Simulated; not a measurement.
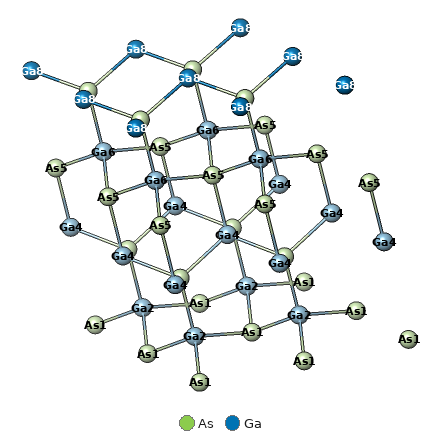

The system is Cu on a GaAs(001) slab cut from the P6_3mc phase, its upper half relaxed before the scan (8 atoms of substrate and one adsorbate in a 1 × 1 cell); the picture shows it without the atoms that are moved over the map. 
- Cu is moved over the surface cell at a fixed height above a rigid substrate; the origin of the map has the adsorbate above Ga8; the height is held at 2.50 Å.
- Places are given modulo a cell vector. The map is drawn in real space over the plane of the surface.
- The scan uses a 6 × 6 grid; 10 points were computed and 26 follow by symmetry.
- All energies are given in eV relative to the lowest grid point.
- With one adsorbate in each 1 × 1 cell, its nearest image is 4.0 Å away, so neighbouring adsorbates interact. At a fixed height the lowest place need not be the adsorption site.
- Theory: DFT PBE+D3(BJ), scalar-relativistic, plane waves, PAW. Settings: cutoff 420 eV, k-mesh 9×9×1, gaussian smearing 0.05 eV, spin-polarised.

Range: position of Cu9 along the first surface vector from 0.000 to 0.833; position of Cu9 along the second surface vector from 0.000 to 0.833.

What landscape does the calculation give?

Answer. The lowest grid point is at the top site over a surface Ga atom, (0/6, 0/6) of the cell vectors. No other kind of well shows on this grid. The highest grid point, a threefold hollow over a second-layer As atom, (2/6, 4/6) of the cell vectors, lies 0.526 eV above the lowest. On the interpolated surface the easiest way out of the lowest well to its copy in the next cell or period passes a barrier of about 0.42 eV. At the lowest point the adsorbate has 1 Ga at 2.50 Å as nearest neighbours, at the highest 1 As at 3.26 Å.

| second ↓, first → | 0/6 | 1/6 | 2/6 | 3/6 | 4/6 | 5/6 |
| --- | --- | --- | --- | --- | --- | --- |
| 5/6 | 0.086 | 0.257 | 0.442 | 0.442 | 0.257 | 0.086 |
| 4/6 | 0.309 | 0.442 | 0.526 | 0.442 | 0.309 | 0.245 |
| 3/6 | 0.419 | 0.442 | 0.442 | 0.419 | 0.409 | 0.409 |
| 2/6 | 0.309 | 0.257 | 0.309 | 0.409 | 0.481 | 0.409 |
| 1/6 | 0.086 | 0.086 | 0.245 | 0.409 | 0.409 | 0.245 |
| 0/6 | 0.000 | 0.086 | 0.309 | 0.419 | 0.309 | 0.086 |

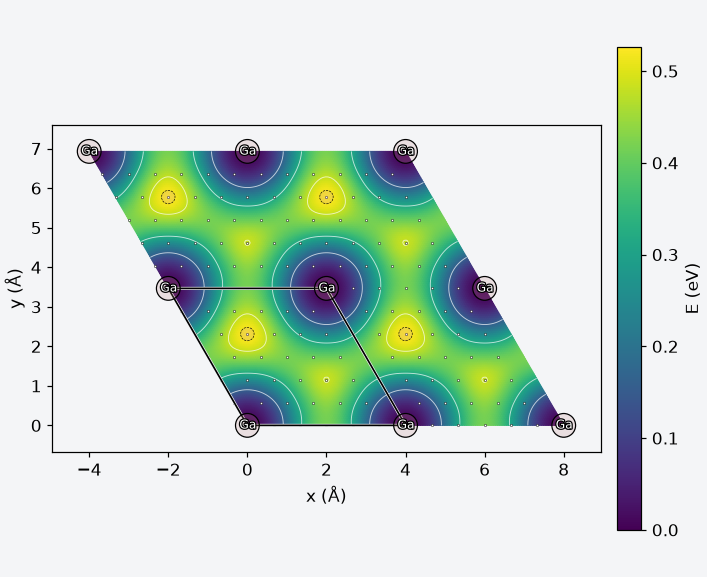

The picture shows a smooth colour map with a few white contour lines, dots at the grid points, labelled circles for the atoms of the top layer and small ones for the second layer, the outline of one cell of the 2 × 2 shown. Between grid points the surface is interpolated.

Each point was launched as `dft run input.yaml --threads 4 --pin off --max-ram 12288MiB --backend cpu --events-out ev --progress --plain --runs-dir out`. The whole map (10 points run) took 23 min on 4 threads of Arm Neoverse V1, on a shared host.

PAW datasets: the set soft_1.
